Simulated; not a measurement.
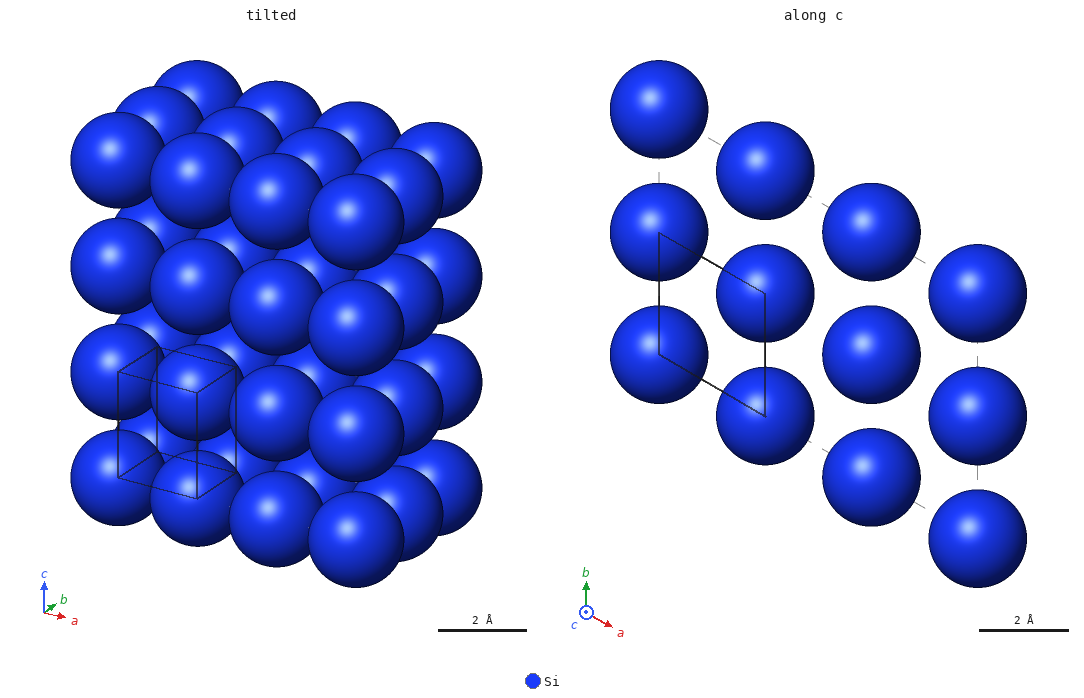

Drawn in the space-filling manner and seen slightly off an axis and along the c axis. The structure is repeated 3×2×3 times; solid lines mark one conventional unit cell.

Si, space group P6/mmm (No. 191), a = 2.76 Å, b = 2.76 Å, c = 2.49 Å, α = 90.00°, β = 90.00°, γ = 120.00°.

Electronic-structure method: unnamed code, DFT r2SCAN, scalar-relativistic, plane waves, PAW. Parameters: a cutoff energy of 500 eV, a 24×24×24 mesh of k-points, Gaussian smearing of 0.15 eV, no spin polarisation.

> Predict the gap.

No gap: in this calculation bands cross the Fermi level.

> State the hydrostatic pressure.

The computed pressure is -8.1 GPa (stretched: it would shrink). The stress isn't hydrostatic: its largest component is 9.8 GPa in size.

The structure comes from a structure listed in the Materials Project. The cell was then strained or its atoms displaced on purpose. It went into a calculation with the program.

At this level of theory the run's own cell isn't at rest (stretched, at -8 GPa), so its distances can differ from those at equilibrium, the more so the softer the solid.

The r2SCAN single point behind this took 3.7 s of wall time on 2 threads of Intel Xeon Platinum 8488C (Sapphire Rapids), with a peak memory of 0.49 GiB. The command was `dft run input.yaml --threads 2 --pin off --max-ram 5120MiB --backend cpu --events-out ev --progress --plain --runs-dir out`. The host was shared with other jobs. The program was a development build.
